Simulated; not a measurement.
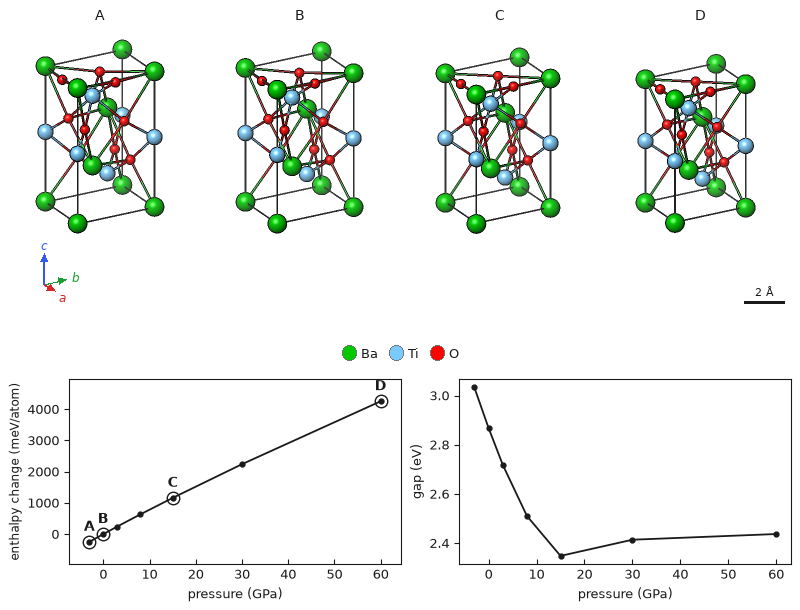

Members of a series of calculations on a crystal of BaTiO₃ (set up in R3m), marked on the first curve. A ball-and-stick model of the conventional cell (3 times the calculation's cell), seen slightly off an axis. Lengths and directions refer to the drawn axes.

Method: DFT r2SCAN, scalar-relativistic, plane waves, PAW. Settings: plane-wave cutoff 500 eV; occupations gaussian; smearing width 0.02 eV; no spin polarisation. The k-mesh is chosen for each cell (6×6×6, 8×8×8).

> How does the crystal respond to pressure?

The structure is relaxed at several pressures. A (pressure −3.0 GPa): enthalpy change −247 meV/atom, volume 13.41 Å³ per atom, gap 3.03 eV. B (pressure 0.0 GPa): enthalpy change 0.0 meV/atom, volume 13.03 Å³ per atom, gap 2.87 eV. C (pressure 15.0 GPa): enthalpy change 1159 meV/atom, volume 11.87 Å³ per atom, gap 2.35 eV. D (pressure 60.0 GPa): enthalpy change 4254 meV/atom, volume 10.34 Å³ per atom, gap 2.44 eV. The rest compares A with D. The drawn cell changes as follows: a = b 5.729 → 5.268 Å (−8.0 %), c 7.077 → 6.452 Å (−8.8 %); the volume changes by −22.9 %. Some distances before and after: O–Ti 2.217 → 1.863 Å, Ba–O 2.977 → 2.634 Å, Ba–O 2.868 → 2.634 Å.

Run times: 7 of the runs behind this (inputs of 5 atoms) took 50 to 87 s of wall time each (median 68 s), on one thread of Intel Xeon Platinum 8375C (Ice Lake) or virtual AMD Turin (Zen 5). Of these: r2SCAN cell relaxation, 77 s. The hosts were shared with other jobs. The program was a development build.
